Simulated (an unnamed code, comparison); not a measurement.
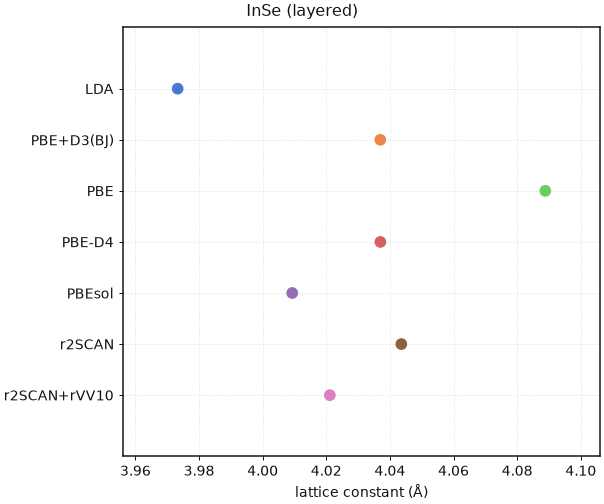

The plot gives the lattice constant a (R3m, standard setting, hexagonal axes) of InSe (layered), space group R3m (No. 160) by several levels of theory; the measured value is left out.

Method: density functional and related methods for the ideal system with static nuclei, beside a published experiment (unnamed code).

The measurement: literature crystal.

Settings: LDA: 420 eV, k mesh 12×12×12, own relaxed cell; PBE+D3(BJ): 420 eV, k mesh 12×12×12, own relaxed cell; PBE: 420 eV, k mesh 12×12×12, own relaxed cell; PBE-D4: 420 eV, k mesh 6×6×6, own relaxed cell; PBEsol: 420 eV, k mesh 12×12×12, own relaxed cell; r2SCAN: 500 eV, k mesh 9×9×9, own relaxed cell; r2SCAN+rVV10: 500 eV, k mesh 6×6×6, own relaxed cell.

Question: Where does the measured value lie?

Answer: The measured value is 4.002 Å. Nearest: PBEsol. From nearest to farthest: PBEsol 4.009 (+0.2 %); r2SCAN+rVV10 4.021 (+0.5 %); LDA 3.973 (−0.7 %); PBE+D3(BJ) 4.037 (+0.9 %); PBE-D4 4.037 (+0.9 %); r2SCAN 4.044 (+1.0 %); PBE 4.089 (+2.2 %) (values in Å). The measurement lies within the span of the levels: LDA falls short and PBE overshoots, the usual pattern of over- and underbinding.

Note: measured value quoted from an earlier experiment; about the measurement: literature experimental value quoted from a cited reference; measurement temperature not stated; about the measurement and the calculation: same quantity in the same phase, hexagonal axes in both; measured value is a quoted literature one with temperature not stated, computed one is for static nuclei; runs made as convergence tests (coarser mesh, lower cutoff, thinner slab) are left out here.

Notes kept with the whole set of runs made for this paper; some concern runs or levels that aren't shown here:
- Warning in the output of PBE+D3(BJ), cutoff lowered to 240 eV relax on 12×12×12: Warning: basis.ecutwfc = 240 eV is below the records' recommended 420 eV, and the density's cutoff is lower with it unless basis.ecutrho_ratio is high enough to keep the records' density cutoff: compare with a run at a higher cutoff
- The levels marked 'coarse k mesh' or 'cutoff lowered' are unconverged on purpose, to show what the saving costs.
- The runs used are flagged as follows: the cutoff lies below the one recommended for the datasets (PBE+D3(BJ), cutoff lowered to 240 eV relax on 12×12×12).
- A check of the database entry that serves as start cell says: c about 1.5 % long. It is no reference to that extent; relaxed levels don't depend on it.

Run times: 10 of the runs behind this (unnamed code; inputs of 4 atoms) took 9.9 s to 3.1 min of wall time each (median 62 s), on 1 to 4 threads of various AMD EPYC and Arm Neoverse processors (where recorded). Of these: PBE+D3(BJ) single point, 9.9 s on one thread; PBE-D4 relaxation, 13 s on 4 threads; r2SCAN+rVV10 relaxation, 58 s on 4 threads; PBE+D3(BJ) cell relaxation (3 runs), 33 s to 2 min each on 1 to 2 threads; LDA cell relaxation, 2 min on 4 threads; PBE cell relaxation, 3.1 min on 4 threads. Launch command of the longest: `dft run input.yaml --threads 4 --pin off --max-ram 10240MiB --backend cpu --events-out ev --progress --plain --runs-dir out`. The times give a sense of scale, and aren't a controlled comparison. Some hosts were shared with other jobs. The unnamed code was a development build.
